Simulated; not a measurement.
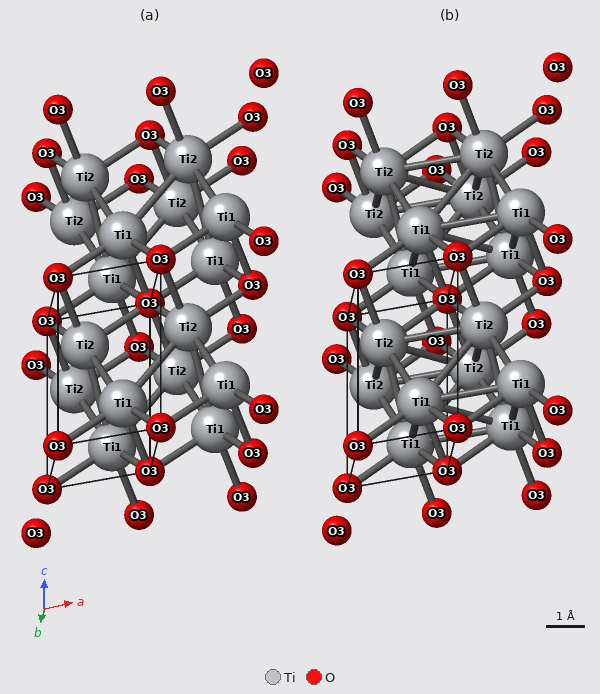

Left: a crystal of Ti₂O (set up in P-3m1). Right: the same structure after one change, at the same scale. A ball-and-stick model of the cell of the calculation, repeated 2 × 2 × 2 with one cell outlined, seen from a free direction.

All numbers below come from DFT PBE, scalar-relativistic, plane waves, PAW. Set-up: plane-wave cutoff 420 eV; k-point mesh 18 × 18 × 10; occupations gaussian; smearing width 0.1 eV; no spin polarisation.

> What was changed?

Biaxial strain in the a–b plane, −3.0 %, is applied. The c axis and the atoms are relaxed.

> And its effect?

It costs 25.3 meV per atom. Pressure: 0.0 GPa before, 7.7 GPa after. The principal stresses (compression positive) are 0.0 GPa along c and 11.6 GPa across it. It is metallic before and after. The drawn cell changes as follows: a = b 2.979 → 2.890 Å (−3.0 %), c 4.805 → 4.903 Å (+2.0 %); the volume changes by −4.0 %. The largest moves relative to the cell, 0.023 Å, are those of Ti1 and Ti2. Ti2 goes along −c. O stays in place. Some distances before and after: Ti–Ti 2.979 → 2.890 Å, Ti–Ti 2.830 → 2.799 Å, O–Ti 2.143 → 2.132 Å. The space group stays P-3m1 (No. 164).

Wall-clock times with 3 atoms in the input, where recorded: PBE single point, 11 s; PBE cell relaxation, 45 s. They ran on one thread (processor not recorded). This isn't a like-for-like benchmark. The program was a development build.
